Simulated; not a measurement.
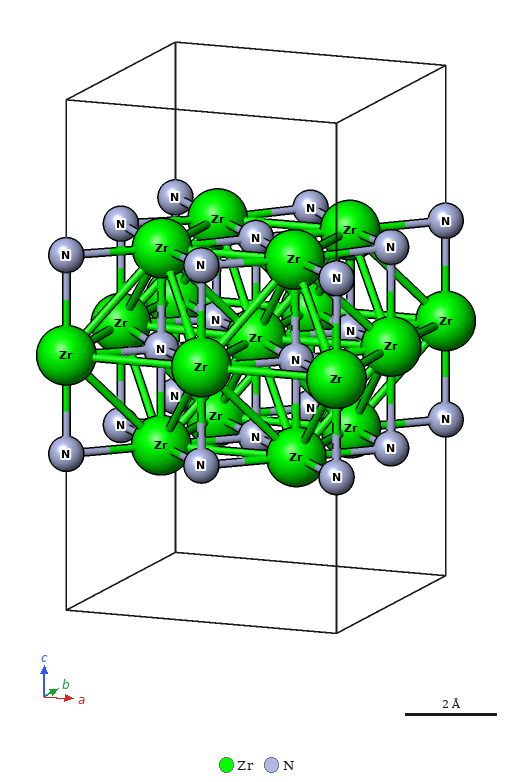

**Figure 1.** The structure as given in the input (ball-and-stick view of the cell of the calculation, with the vacuum cut short, seen slightly off an axis). An atom can appear more than once, as a periodic image. Near neighbours in the periodic cell (some may lie outside the picture): Zr has 5 N at 2.19 to 2.33 Å and 8 Zr at 3.16 to 3.29 Å; N has 5 Zr at 2.23 to 2.33 Å; Zr has 6 N at 2.23 to 2.31 Å and 12 Zr at 3.17 to 3.24 Å; N has 6 Zr at 2.19 to 2.29 Å.

## Single-point calculation, with input and output: ZrN (part 1 of 2)

The run: single-point calculation of ZrN (slab, 24 atoms in the cell). Method and program: DFT PBE+D3(BJ), scalar-relativistic, plane waves, PAW, no spin polarisation.

The structure derives from an entry of the Crystallography Open Database. It belongs to a series of runs on one base structure; here: the slab at its places in the relaxed adsorbed structure. Figures and captions count atoms from 1; the log counts them from 0 in places.

## Input file
```yaml
crystal:
  lattice:
    - [6.4475937667, 0.0, 0.0]
    - [0.0, 6.4475937667, 0.0]
    - [0.0, 0.0, 24.5914372748]
  atoms:
    - { symbol: Zr, position: [0.25, 0.25, 0.3253164876] }
    - { symbol: Zr, position: [0.25, 0.75, 0.3253164876] }
    - { symbol: Zr, position: [0.75, 0.25, 0.3253164876] }
    - { symbol: Zr, position: [0.75, 0.75, 0.3253164876] }
    - { symbol: "N", position: [0.5, 0.5, 0.3253164876] }
    - { symbol: "N", position: [0.5, 0.0, 0.3253164876] }
    - { symbol: "N", position: [0.0, 0.5, 0.3253164876] }
    - { symbol: "N", position: [0.0, 0.0, 0.3253164876] }
    - { symbol: Zr, position: [0.5000107712, 0.5000163695, 0.4160602144] }
    - { symbol: Zr, position: [0.4999987421, -3.6611e-06, 0.4160723361] }
    - { symbol: Zr, position: [1.9789e-06, 0.5000004917, 0.4191189951] }
    - { symbol: Zr, position: [1.3208e-05, 1.10271e-05, 0.4160610851] }
    - { symbol: "N", position: [0.7495393735, 0.7504706095, 0.4142865208] }
    - { symbol: "N", position: [0.7495305093, 0.2495357996, 0.4143007532] }
    - { symbol: "N", position: [0.2504712444, 0.7504700649, 0.4142922691] }
    - { symbol: "N", position: [0.2504763682, 0.249540517, 0.4142871875] }
    - { symbol: Zr, position: [0.7450562905, 0.7548987748, 0.5073128077] }
    - { symbol: Zr, position: [0.7450740338, 0.2450948446, 0.507309402] }
    - { symbol: Zr, position: [0.2549674582, 0.7549626942, 0.5073222051] }
    - { symbol: Zr, position: [0.2549295558, 0.2450672936, 0.5073153394] }
    - { symbol: "N", position: [-6.6024e-06, 3.4357e-06, 0.5083617783] }
    - { symbol: "N", position: [2.81701e-05, 0.5000211876, 0.5106859076] }
    - { symbol: "N", position: [0.5000293435, 1.9956e-05, 0.5095836307] }
    - { symbol: "N", position: [0.4999953883, 0.5000029987, 0.5083557388] }
basis:
  ecutwfc: 420
kpoints:
  mp_grid: { grid: [3, 3, 1] }
hamiltonian:
  xc: pbe
  dispersion: d3bj
scf:
  occupations: { method: gaussian, width: 0.1 }
output:
  forces: true
  eigenvalues: true
  write_density: true
  volumetric_format: npy
efield:
  axis: 3
  dipole_correction: true
  ramp_width: 0.04
```

Launched with:
```bash
dft run input.yaml --threads 4 --pin off --max-ram 10240MiB --backend cpu --events-out ev --progress --plain --runs-dir out
```

## Log
```
Warning: at least one further symmetry operation maps every atom of the structure, as the run holds it, onto an atom to within 3.27e-5 (fractional), and is not used: no operation is sought that the atoms, as the run holds them, miss by more than 2.00e-5, twice crystal.symmetry.tolerance (1.0e-5). The run uses 1 unitary operations. The run imposes no operation that its atoms and lattice do not hold. Figures that only the operations left out would make equal are not made equal, and some can differ by far more than the structure misses those operations by: interpolated phonon frequencies and what the tetrahedron methods give by atom among them (crystal.symmetry.tolerance lists what is known). If the more symmetric structure is meant (of a frozen-density pass: in the run whose state it reads), write the positions to more decimals or symmetrise them. If the atoms are displaced on purpose, the operation is rightly left out
Engine: dft, aarch64-unknown-linux-gnu
Pseudopotentials: kind: paw
Pseudopotential: Zr, paw, valence charge 12, recommended cutoff 420 eV (normal), Zr.paw
Pseudopotential: N, paw, valence charge 5, recommended cutoff 420 eV (normal), N.paw
Functional definition: PBE
  parameter kappa = 0.804
  parameter beta = 0.06672455060314922
  exchange = pbe_x(kappa = kappa, mu = beta*pi^2/3)
  correlation = pbe_c(beta = beta)
Crystal: 24 atoms, lattice volume = 1022.302 Å³
Basis set: ecut = 420 eV, 20015 PW (Γ), exchange–correlation on 90×90×360 points (8 copies of the dense FFT grid, shifted against one another)
Bands: 126, of which v1, the nominal top of the filled ones, is band 102 counted from 1 (101 counted from 0)
Symmetry: 1 space group operations
Space group: P1 (ITA 1), of the structure as read, at distance tolerance 1.0e-4 Å
k-points: 5 of 9 (time reversal used)
Non-local potential: Zr, projectors of the file, l = 0: 3, l = 1: 2, l = 2: 2, l = 3: 2
Non-local potential: N, projectors of the file, l = 0: 2, l = 1: 2, l = 2: 1
PAW form: soft (Blöchl's): semilocal exchange-correlation on the pseudo side does not see the compensation charge
PAW one-centre angular grid: Zr, 590 points (default); XC on 64 Gauss nodes
PAW one-centre angular grid: N, 110 points (default); XC on 64 Gauss nodes
Initial density: superposition of atomic densities (neutral atoms: chi_scale 0, normalization atom), corrected by the library's trained network
Initial wavefunctions: pseudopotential atomic-orbital guess
Functional: x = pbe(κ = 0.804, μ = 0.2195149727645171), c = pbe(β = 0.06672455060314922)
SCF iter   1: F=—  HF=-54854.750112 eV  |F-HF|=—  |Δ(HF+E_count)|=         —  Δρ=2.37e-3  dr2=5.23e-1  ethr=1.77e-3  p=0.006 e·Å  D=1.10e-3 V/Å  ΔV_dip=-0.03 eV  dr2_dipole=1.47e-1  V_vac-E_F(+/−)=2.58/2.60 eV  ⟨swp⟩=13.4  Hψ=3384  notcnv=0
efield: sawtooth ramp at fractional position 0.8980 (placed from the atoms, in the widest stretch of the axis that holds none; the zero of the levels goes with the place), width 0.0400; the density the first Hamiltonian is built on has a dipole p = 0.006 e·Å; the dipole correction subtracts the counter field D = 1.10e-3 V/Å, which shifts the + side's vacuum level by -0.03 eV against the − side's; the planar-averaged density in the ramp window peaks in size at 4.5e-6 e/Å³
preconditioner: auto → LDOS  [insulator: Δε(μ)=0.169 eV  Ē_g=8.191 eV  σ=0.100 eV  W_gap=0.77  n_scr=148 (ndim 8)  ℏωp=12.1 eV  f_vac=0.651  D(μ)=5.49/eV (n_scr^D=10)  ε∞_Penn≈3.2  β→1.0]
SCF iter   2: F=—  HF=-54854.796821 eV  |F-HF|=—  |Δ(HF+E_count)|=   4.67e-2  Δρ=2.72e-3  dr2=9.38e-1  ethr=2.56e-4  p=-0.005 e·Å  D=-8.57e-4 V/Å  ΔV_dip=0.02 eV  dr2_dipole=2.78e-1  V_vac-E_F(+/−)=2.68/2.65 eV  ⟨swp⟩=2.0  Hψ=1016  notcnv=0  defer=61
SCF iter   3: F=—  HF=-54854.750500 eV  |F-HF|=—  |Δ(HF+E_count)|=   4.63e-2  Δρ=3.18e-4  dr2=1.39e-3  ethr=2.56e-4  p=0.008 e·Å  D=1.49e-3 V/Å  ΔV_dip=-0.04 eV  dr2_dipole=3.83e-5  V_vac-E_F(+/−)=2.64/2.68 eV  ⟨swp⟩=2.0  Hψ=670  notcnv=0  defer=61
SCF iter   4: F=—  HF=-54854.753332 eV  |F-HF|=—  |Δ(HF+E_count)|=   2.83e-3  Δρ=1.74e-4  dr2=7.71e-4  ethr=6.80e-7  p=0.012 e·Å  D=2.20e-3 V/Å  ΔV_dip=-0.05 eV  dr2_dipole=1.59e-8  V_vac-E_F(+/−)=2.63/2.68 eV  ⟨swp⟩=3.6  Hψ=1234  notcnv=0  defer=61
SCF iter   5: F=—  HF=-54854.753505 eV  |F-HF|=—  |Δ(HF+E_count)|=   1.73e-4  Δρ=9.11e-5  dr2=1.62e-4  ethr=3.78e-7  p=0.014 e·Å  D=2.52e-3 V/Å  ΔV_dip=-0.06 eV  dr2_dipole=2.55e-5  V_vac-E_F(+/−)=2.62/2.68 eV  ⟨swp⟩=2.6  Hψ=887  notcnv=0  defer=61
SCF iter   6: F=—  HF=-54854.753525 eV  |F-HF|=—  |Δ(HF+E_count)|=   2.01e-5  Δρ=2.97e-5  dr2=1.85e-5  ethr=7.94e-8  p=0.015 e·Å  D=2.58e-3 V/Å  ΔV_dip=-0.06 eV  dr2_dipole=7.09e-10  V_vac-E_F(+/−)=2.62/2.68 eV  ⟨swp⟩=2.6  Hψ=836  notcnv=0  defer=61
SCF iter   7: F=—  HF=-54854.753125 eV  |F-HF|=—  |Δ(HF+E_count)|=   4.00e-4  Δρ=1.97e-5  dr2=5.36e-6  ethr=9.06e-9  p=0.015 e·Å  D=2.59e-3 V/Å  ΔV_dip=-0.06 eV  dr2_dipole=1.01e-8  V_vac-E_F(+/−)=2.62/2.68 eV  ⟨swp⟩=2.6  Hψ=1062  notcnv=0  defer=27
SCF iter   8: F=—  HF=-54854.753125 eV  |F-HF|=—  |Δ(HF+E_count)|=   8.82e-7  Δρ=5.34e-6  dr2=5.26e-7  ethr=2.63e-9  p=0.015 e·Å  D=2.58e-3 V/Å  ΔV_dip=-0.06 eV  dr2_dipole=1.90e-8  V_vac-E_F(+/−)=2.62/2.68 eV  ⟨swp⟩=2.6  Hψ=846  notcnv=0  defer=27
SCF iter   9: F=-54854.753126 eV  HF=-54854.753126 eV  |F-HF|=3.14e-9  |Δ(HF+E_count)|=   1.53e-7  Δρ=2.04e-6  dr2=6.18e-8  ethr=4.90e-11  p=0.015 e·Å  D=2.57e-3 V/Å  ΔV_dip=-0.06 eV  dr2_dipole=8.63e-9  V_vac-E_F(+/−)=2.62/2.68 eV  ⟨swp⟩=29.0  Hψ=3687  notcnv=0
SCF 1 converged in 9 iterations: F = -54854.753126 eV  dr2 = 6.18e-8
  greatest PAW one-centre occupation: 0.996 electrons in one spin orbital (limit 2), on the Zr atom at site 9 (counted from 0), in its partial waves of l = 0
```

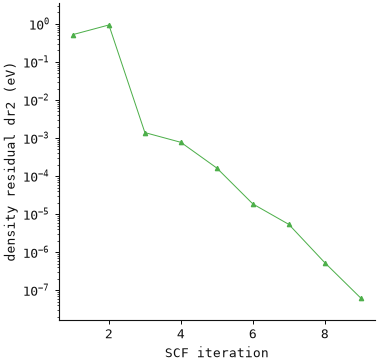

**Figure 2.** Convergence of the self-consistent field: density residual dr2 against the SCF iteration. The residual falls almost steadily, with no more than small rises.

```
SCF converged after 9 iterations
Free energy (F): -54854.753126 eV
Harris-Foulkes:  -54854.753126 eV  (|F-HF|=3.14e-9)
Internal energy: -54854.725802 eV  (E = F + TS)
E sigma→0 (E₀):  -54854.739464 eV
Entropy (-TS):   -0.027324 eV (-1.138 meV/atom)
Fermi energy:    3.194607 eV
Dipole field:    D = 0.002513 V/Å  (p = 0.014195 e·Å, saw-weighted, corrected)
Work function:   Φ+ = 2.6171 eV   Φ− = 2.6788 eV
Levels:          The Fermi level and band energies are counted from a zero that moves with the ramp; work functions are not
--- Per-component energies (eV) ---
  E_band       = -3266.025226
  E_kinetic    = 5583.695838
  E_local      = -208074.571272  (includes V_loc(G=0)·N_el)
  E_nonlocal   = 1482.702069
  E_hartree    = 101076.240277
  E_xc         = -2678.073977
  E_vxc        = -3230.763464  (∫ρ·V_xc dr)
  E_paw        = -36964.945783  (= ΣΔE_a)
  E_vpaw       = -1179.529649  (= ΣTr[D̂ρ^β])
  E_aug_tail   = 0.001391  (compensation charges beyond the density's cutoff)
  E_efield     = 0.000018  (sawtooth field / dipole correction)
  E_vefield    = 0.019874  (∫n·V_field dr)
  E_ewald      = 84727.142571
  E_disp       = -6.916934  (pairwise vdW)
  E_smearing   = -0.027324  (= −TS)
  E_closure    = -0.000000  (closes the sum)
  Σ components = -54854.753126   (vs F -54854.753126, Δ=0.00e0)
--- Forces (eV/Å), atoms counted from 1 ---
  atom   1  Zr    -0.14390579     0.14405842     1.11185306
  atom   2  Zr    -0.14412165    -0.14382642     1.11214402
  atom   3  Zr     0.14408159     0.14380783     1.11364329
  atom   4  Zr     0.14434222    -0.14362781     1.11177183
  atom   5  N     -0.00005199    -0.00006185    -1.24193744
  atom   6  N      0.00017288     0.00015015    -1.20836881
  atom   7  N      0.00013227     0.00005097    -0.99493293
  atom   8  N     -0.00006962     0.00002030    -1.24177756
  atom   9  Zr    -0.00100797    -0.00108338     0.25273668
  atom  10  Zr     0.00054732     0.00075227     0.14990417
  atom  11  Zr     0.00076771     0.00066726    -0.81632829
  atom  12  Zr    -0.00081137    -0.00086271     0.25356622
  atom  13  N      0.05564180    -0.05509123     0.46883777
  atom  14  N      0.05576740     0.05533435     0.46546702
  atom  15  N     -0.05565673    -0.05540134     0.46818607
  atom  16  N     -0.05548538     0.05541633     0.46886579
  atom  17  Zr     0.61211885    -0.60555352    -1.23981644
  atom  18  Zr     0.60969096     0.60660398    -1.23834750
  atom  19  Zr    -0.61218739    -0.61061799    -1.24189130
  atom  20  Zr    -0.60905362     0.61038427    -1.24039939
  atom  21  N      0.00087635     0.00016908     0.97620489
  atom  22  N     -0.00123330    -0.00084564     0.55987258
  atom  23  N     -0.00119330    -0.00066892     0.97266700
  atom  24  N      0.00063888     0.00022561     0.97799037
  max |Σ_I F_I| component: 8.89e-5 eV/Å
--- Band table (eV; the first three rows and the last of 5) ---
  k-point 0: bands = ["-46.6916", "-46.6360", "-46.6359", "-46.6098", "-46.5887", "-46.5521", "-46.5520", "-46.5034", "-46.1848", "-46.1430", "-46.1351", "-46.0803", "-25.2742", "-25.2741", "-25.2520", "-25.2424", "-25.1061", "-25.0746", "-25.0682", "-25.0421", "-25.0421", "-24.9272", "-24.8944", "-24.8944", "-24.8725", "-24.8426", "-24.8425", "-24.7461", "-24.5083", "-24.5083", "-24.4998", "-24.4998", "-24.4285", "-24.4285", "-24.4056", "-24.4055", "-24.3847", "-24.3839", "-24.2971", "-24.2931", "-24.2812", "-24.2064", "-24.1570", "-24.1365", "-24.0776", "-24.0775", "-24.0413", "-24.0413", "-12.9946", "-12.7180", "-12.2764", "-12.0519", "-11.9123", "-11.6572", "-11.5875", "-11.5874", "-10.9394", "-10.8773", "-10.5111", "-10.4877", "-4.2819", "-4.2796", "-3.9087", "-3.9087", "-3.2611", "-3.2610", "-2.7815", "-2.7664", "-2.3741", "-2.3422", "-2.3422", "-2.1552", "-2.1552", "-1.9409", "-1.9408", "-1.8704", "-1.8523", "-1.8119", "-1.7638", "-1.7637", "-1.5659", "-1.2748", "-1.2430", "-1.1051", "-1.1051", "-0.7858", "-0.4669", "-0.4668", "-0.4018", "-0.1506", "-0.1505", "-0.1099", "0.3467", "0.3468", "0.5424", "0.7360", "0.7361", "1.0182", "1.0914", "1.0914", "2.2597", "2.8281", "3.4157", "3.4159", "3.6213", "3.6215", "3.9369", "4.3364", "4.3367", "4.5130", "4.5132", "4.9099", "5.0507", "5.0532", "5.1889", "5.1966", "5.3519", "5.3775", "5.4588", "5.4588", "5.6051", "5.6212", "5.6788", "5.7398", "5.7398", "5.8093"]
```

The PBE+D3(BJ) single point behind this (24 atoms in its input) took 24 s (wall time) on 4 threads of Arm Neoverse V2, with a peak memory of 2.5 GiB. The host was shared, so the time is rough. The program was a development build.
